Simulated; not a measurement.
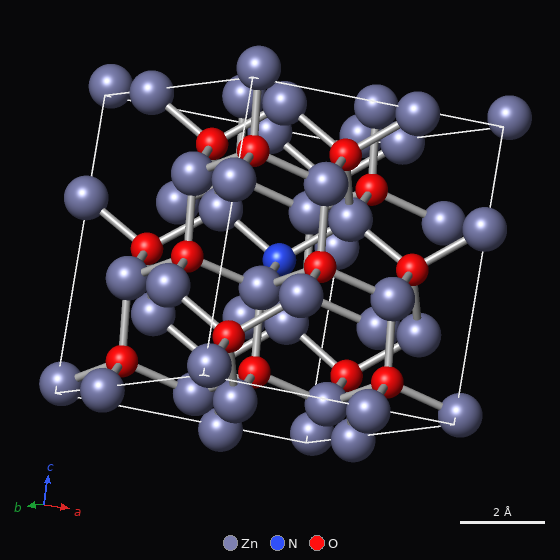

The structure above is drawn in ball-and-stick style and viewed from a general direction. One supercell is framed, with atoms on its boundary repeated. The host is ZnO, in a cell of 36 sites, and the cell is neutral.

Name the defect and give its surroundings.

Nitrogen on an oxygen site (a substitutional impurity). It is bonded to four Zn in a tetrahedral arrangement at about 1.9 Å.

Computed with DFT PBE, scalar-relativistic, plane waves, PAW. Settings: wavefunction cutoff 420 eV, k-point mesh 2×2×2, Gaussian smearing of 0.01 eV, collinear spins.

Is the defect spin-polarised?

Yes, a net moment of 1.0 μB per cell in this solution.

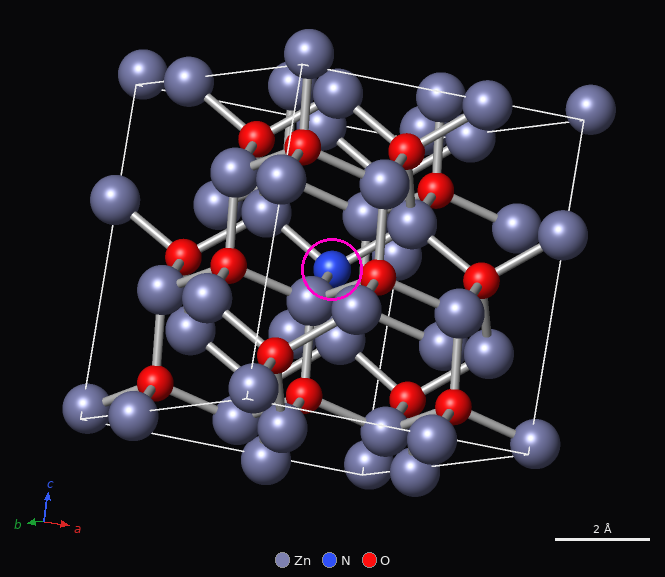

The same cell with a ring at the defect's site.

The atoms were relaxed in the host's cell with the program, DFT PBE, scalar-relativistic, plane waves, PAW.

The PBE relaxation behind this (36 atoms in its input) took 2.6 min of wall time on 4 threads of Intel Xeon 6975P-C (Granite Rapids), with a peak memory of 2.1 GiB. The machine was shared, and the program was a development build.
